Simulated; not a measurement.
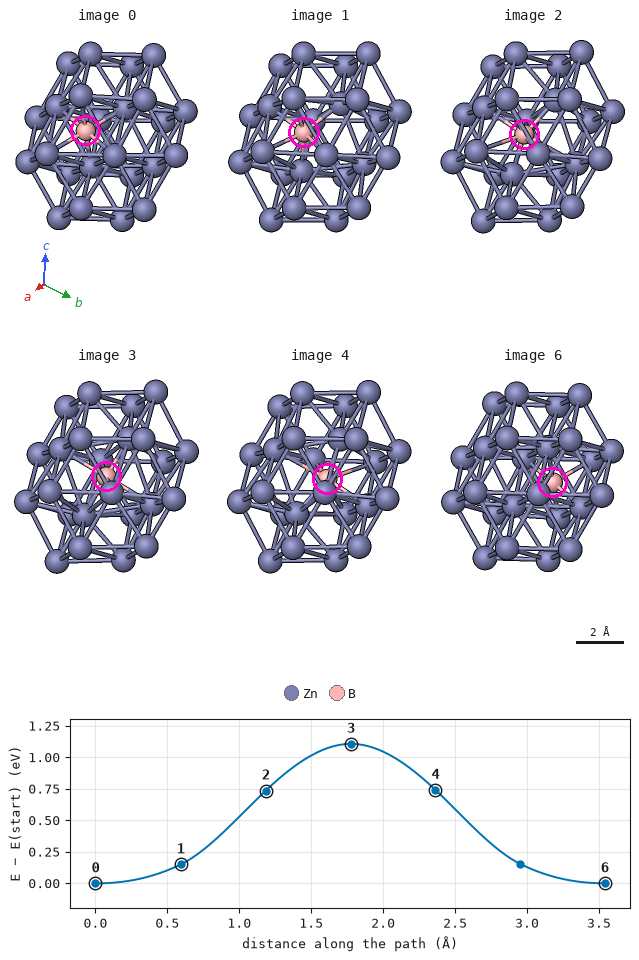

NEB run on a defect cell of composition Zn16B (17 atoms in the cell). Images are numbered from 0 (start) to 6 (end). A ball-and-stick model of the atoms within 4.4 Å of the middle of the path, seen slightly off an axis. The moving atom is ringed, with any periodic copies. Bonds to atoms that aren't drawn are left out.

Level of theory: DFT PBE, scalar-relativistic, plane waves, PAW.

Input file:
```yaml
crystal:
  lattice:
    - [-3.9288069975, -3.9288069975, -3.9288069975]
    - [-3.9288069975, 3.9288069975, 3.9288069975]
    - [3.9288069975, 3.9288069975, -3.9288069975]
  atoms:
    - { symbol: Zn, position: [0.7696432873, 0.0014104619, 0.2688556056] }
    - { symbol: Zn, position: [0.4995167462, -0.0004970621, 0.4983950322] }
    - { symbol: Zn, position: [0.2326275105, 0.0014111306, 0.7318346504] }
    - { symbol: Zn, position: [0.7491372782, 0.4992982252, 0.7497619746] }
    - { symbol: Zn, position: [0.7677209731, 0.2682193578, 9.9443e-05] }
    - { symbol: Zn, position: [0.5008968105, 0.2695657227, 0.2682565256] }
    - { symbol: Zn, position: [0.2504832538, 0.2504039299, 0.4999742614] }
    - { symbol: Zn, position: [-0.000624608, 0.2494461147, 0.7501270788] }
    - { symbol: Zn, position: [0.0006676325, -0.0004890806, -7.83e-08] }
    - { symbol: Zn, position: [0.7504976497, 0.7504231369, 0.5000000783] }
    - { symbol: Zn, position: [0.5008904179, 0.7325380813, 0.7312305252] }
    - { symbol: Zn, position: [0.4995046351, 0.5017854792, -1.4404e-06] }
    - { symbol: Zn, position: [0.2493058876, 0.4993070649, 0.2499209212] }
    - { symbol: Zn, position: [0.0013424049, 0.5013272364, 0.5018283438] }
    - { symbol: Zn, position: [0.2304134043, 0.7309626527, 0.0001088678] }
    - { symbol: Zn, position: [-0.0006381639, 0.7495960701, 0.2502899634] }
    - { symbol: B, position: [0.4992365583, -0.0009213482, -2.81534e-05] }
basis:
  ecutwfc: 420
  xc_grid: 2
kpoints:
  mp_grid: { grid: [4, 4, 4], shift: [0.5, 0.5, 0.5] }
hamiltonian:
  xc: pbe
scf:
  occupations: { method: gaussian, width: 0.1 }
output:
  forces: true
neb:
  images: 5
  f_tol: 0.05
  max_iterations: 70
  order_check: false
  final_atoms:
    - { symbol: Zn, position: [0.7493618361, -0.0004039299, 0.2502899634] }
    - { symbol: Zn, position: [0.5004976497, 0.0004231369, 0.5000000783] }
    - { symbol: Zn, position: [0.2508904179, -0.0174619187, 0.7312305252] }
    - { symbol: Zn, position: [0.749375392, 0.4994461147, 0.7501270788] }
    - { symbol: Zn, position: [0.7506676325, 0.2495109194, -7.83e-08] }
    - { symbol: Zn, position: [0.5196432873, 0.2514104619, 0.2688556056] }
    - { symbol: Zn, position: [0.2495167462, 0.2495029379, 0.4983950322] }
    - { symbol: Zn, position: [-0.0173724895, 0.2514111306, 0.7318346504] }
    - { symbol: Zn, position: [-0.0195865957, -0.0190373473, 0.0001088678] }
    - { symbol: Zn, position: [0.7513424049, 0.7513272364, 0.5018283438] }
    - { symbol: Zn, position: [0.4991372782, 0.7492982252, 0.7497619746] }
    - { symbol: Zn, position: [0.5177209731, 0.5182193578, 9.9443e-05] }
    - { symbol: Zn, position: [0.2508968105, 0.5195657227, 0.2682565256] }
    - { symbol: Zn, position: [0.0004832538, 0.5004039299, 0.4999742614] }
    - { symbol: Zn, position: [0.2495046351, 0.7517854792, -1.4404e-06] }
    - { symbol: Zn, position: [-0.0006941124, 0.7493070649, 0.2499209212] }
    - { symbol: B, position: [0.2492365583, 0.2490786518, -2.81534e-05] }
```

Command:
```bash
dft run input.yaml --threads 4 --pin off --max-ram 8192MiB --backend cpu --events-out ev --progress --plain --runs-dir out
```

**Read off the barrier and say what moves.**

The two ends have the same energy, and the highest point, image 3, lies 1.11 eV above the start. The B atom travels furthest, 2.78 Å from end to end, along [−1 1 0], on a straight line. At the highest image its nearest neighbour (Zn) is 1.96 Å away, against 2.11 Å at the start, and the surrounding atoms stand up to 0.47 Å off the mean of their end positions. The band converged in 6 iterations. The largest component of the band force went from 12 to 0.029 eV/Å. The climbing image converged on the top of the path. Its curvatures weren't checked.

Limits of the set-up: the periodic images lie only 6.8 Å apart, so the values are limited by the cell's size.

Cost: the PBE path search behind this (17 atoms in its input) needed 11 min of wall time on 4 threads of Intel Xeon 6975P-C (Granite Rapids), with a peak memory of 3.8 GiB. The host was shared, so the time is rough. The program was a development build.
